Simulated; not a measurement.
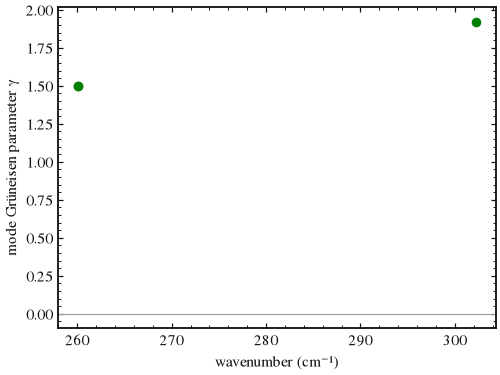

The picture above shows the mode Grüneisen parameters against frequency for TiAl, space group P4/mmm (No. 123).

Structure:
```yaml
crystal:
  lattice:
    - [2.82487, 0.00000, 0.00000]
    - [0.00000, 2.82487, 0.00000]
    - [0.00000, 0.00000, 4.07798]
  atoms:
    - { symbol: Ti, position: [0.00000, 0.00000, 0.00000] }
    - { symbol: Al, position: [0.50000, 0.50000, 0.50000] }
```

How it was computed, with an electronic-structure code: mode Grüneisen parameters, minus d ln(frequency) over d ln(volume), from cells at 0.98 and 1.02 times the rest volume with shape and atoms relaxed, modes matched by rank; plane waves with PAW datasets, Γ-centred k mesh. Level: PBE, no spin polarisation.

- wave cutoff: 420 eV
- k mesh: 14×14×10
- occupations: Fermi–Dirac
- smearing width: 0.15 eV
- phonon method: linear response
- q mesh: 1×1×1

**What range do the mode Grüneisen parameters cover, and does any mode soften under pressure?**

They run from 1.50 to 1.92; none is negative, so every mode shown stiffens under compression.

Caveats: metal sensitive to the k mesh; state may not be the lowest.

The computed values:

| at | frequency (cm⁻¹) | γ |
| --- | --- | --- |
| (0 0 0) | 260.1 | 1.50 |
| (0 0 0) | 260.1 | 1.50 |
| (0 0 0) | 302.2 | 1.92 |

Wall time of the runs: PBE fixed-volume relaxation (2 runs, 2 atoms), 14 to 20 s each; PBE cell relaxation (2 atoms), 27 s; PBE phonon run (3 runs), 59 to 64 s each. They ran on one thread of AMD EPYC 7R43 (Zen 3). Each time covers all that its run computed. The hosts were shared, so the times are rough. The program was a development build.
